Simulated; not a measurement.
Take the following structure.

```
Si Ru
1.0
     3.03131    0.00000    0.00000
     0.00000    3.03131    0.00000
     0.00000    0.00000    3.03131
Si Ru
1 1
Direct
  0.50000 0.50000 0.50000
  0.00000 0.00000 0.00000
```

Work out the structure from the coordinates.

The material is SiRu. The atoms follow space group Pm-3m (No. 221); the Bravais lattice is primitive cubic. In terms of structure types, this is caesium chloride (CsCl, B2) type. With Z = 1, the cell contains 1 Si, 1 Ru. Si is coordinated by eight Ru in a cubic arrangement at 2.63 Å. Each Ru atom is coordinated by eight Si in a cubic arrangement at 2.63 Å. Some metal-metal contacts may not be counted. The bonds build a three-dimensional framework.

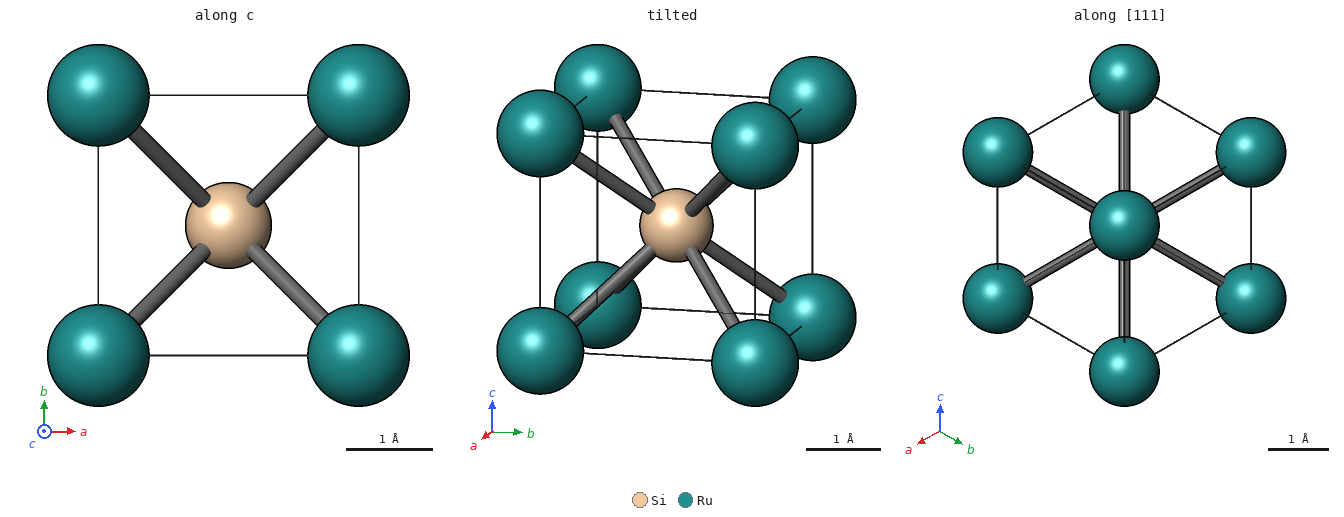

The crystal in a ball-and-stick representation, seen along the c axis, slightly off an axis and along [111]. The conventional unit cell is drawn as a box. Colours: silicon light orange, ruthenium teal.

Its origin is a structure listed in the Materials Project. The cell was then strained or its atoms displaced on purpose. It was run through an electronic-structure code as a DFT input.

At this level of theory the cell isn't at rest (stretched, at -19 GPa), so its distances can differ from those at equilibrium, the more so the softer the solid.

The PBE single point behind this (2 atoms in its input) took 3 s of wall time on one thread of Intel Xeon Platinum 8488C (Sapphire Rapids), with a peak memory of 0.42 GiB. Command: `dft run input.yaml --threads 1 --pin off --max-ram 2560MiB --backend cpu --events-out ev --progress --plain --runs-dir out`. The host was shared with other jobs. The program was a development build.
